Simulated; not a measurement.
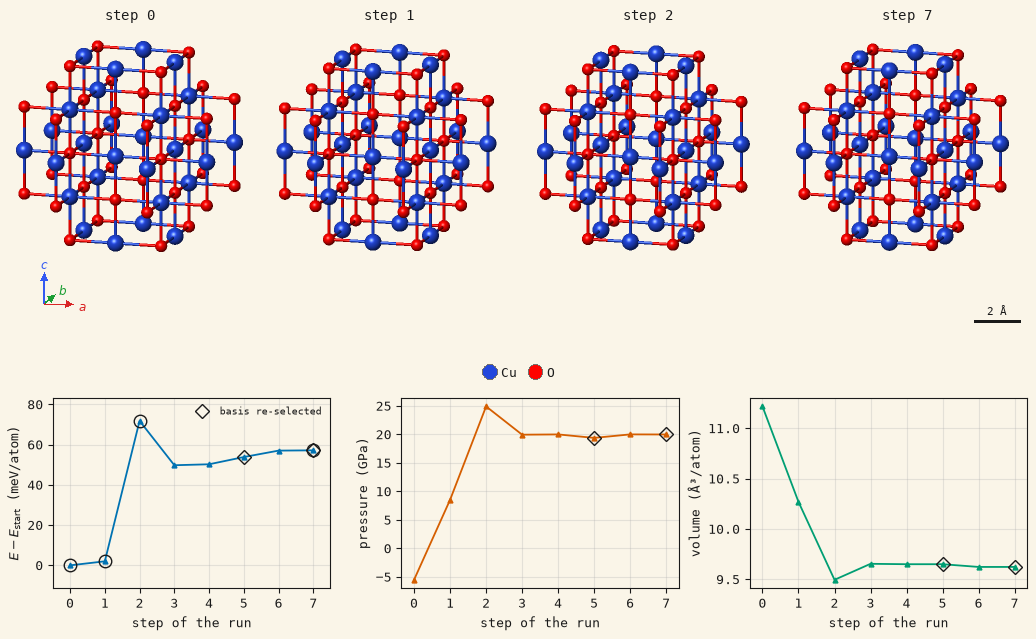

Frames of a relaxation of solid CuO (set up in P4/mmm), marked on the history of the run. A ball-and-stick model of the cell of the calculation, seen slightly off an axis.

The run lets cell and atoms move.

All numbers below come from an electronic-structure code, Kohn-Sham DFT of a periodic cell, PBEsol, built-in PAW.

The input:
```yaml
crystal:
  lattice:
    - [4.160937, 0.0, 0.0]
    - [0.0, 4.160937, 0.0]
    - [0.0, 0.0, 3.887643]
  atoms:
    - { symbol: Cu, position: [0.5, 0.0, 0.5] }
    - { symbol: Cu, position: [0.0, 0.5, 0.5] }
    - { symbol: Cu, position: [0.0, 0.0, 0.0] }
    - { symbol: O, position: [0.0, 0.0, 0.5] }
    - { symbol: O, position: [0.5, 0.0, 0.0] }
    - { symbol: O, position: [0.0, 0.5, 0.0] }
hamiltonian:
  xc: pbesol
  pseudopotentials: { kind: paw }
kpoints:
  mp_grid: { grid: [7, 7, 7] }
scf:
  occupations: { method: fermi_dirac, width: 0.05 }
output:
  forces: true
  stress: true
  eigenvalues: true
relax:
  f_tol: 0.01
  max_steps: 40
  cell: { stress_tol: 0.05, p_target: 20.0 }
```

Command:
```bash
dft run input.yaml --threads 2 --pin off --max-ram 5632MiB --backend cpu --events-out ev --progress --plain --runs-dir out
```

Question: Describe the path.

Answer: The atoms keep their places relative to the cell (all moves are under 0.005 Å). The volume changes by −14.2 %, with a = b 4.161 → 3.881 Å (−6.7 %), c 3.888 → 3.834 Å (−1.4 %). Some distances before and after: Cu–O 2.080 → 1.940 Å, Cu–O 1.944 → 1.917 Å. The space group stays P4/mmm (No. 123). Over 5 accepted moves (7 points after the start) the energy rises by 57.2 meV per atom. With the target pressure of 20 GPa, the enthalpy E + pV changes by −142 meV per atom. All forces vanish by symmetry, so only the cell relaxes. Pressure: −5.50 GPa at the start and 19.99 GPa at the end. At 2 points the geometry stayed and the basis and grid were re-selected for the new cell (energy shift of 3.6 meV per atom at most each time). From step 0 to 1: volume −8.5 %, energy +2.0 meV per atom. From step 1 to 2: volume −7.5 %, energy +69.8 meV per atom. From step 2 to 7: volume +1.3 %, energy −14.7 meV per atom.

```json
{"step": "0", "E − E(0), meV/atom": "0.00", "pressure, GPa": "-5.50", "volume, Å³/atom": "11.218", "note": ""}
{"step": "1", "E − E(0), meV/atom": "2.01", "pressure, GPa": "8.53", "volume, Å³/atom": "10.270", "note": ""}
{"step": "2", "E − E(0), meV/atom": "71.84", "pressure, GPa": "24.92", "volume, Å³/atom": "9.496", "note": ""}
{"step": "3", "E − E(0), meV/atom": "49.78", "pressure, GPa": "19.96", "volume, Å³/atom": "9.655", "note": ""}
{"step": "4", "E − E(0), meV/atom": "50.25", "pressure, GPa": "20.00", "volume, Å³/atom": "9.651", "note": ""}
{"step": "5", "E − E(0), meV/atom": "53.86", "pressure, GPa": "19.39", "volume, Å³/atom": "9.651", "note": "same geometry, new basis"}
{"step": "6", "E − E(0), meV/atom": "57.05", "pressure, GPa": "20.01", "volume, Å³/atom": "9.624", "note": ""}
{"step": "7", "E − E(0), meV/atom": "57.19", "pressure, GPa": "19.99", "volume, Å³/atom": "9.624", "note": "same geometry, new basis"}
```

Limits of the set-up: an element that often carries a moment was run without spin polarisation.

The PBEsol cell relaxation behind this (6 atoms in its input) took 19 s (wall time) on 2 threads of Intel Xeon 6975P-C (Granite Rapids), with a peak memory of 0.48 GiB. The host was shared, so the time is rough. The program was a development build.
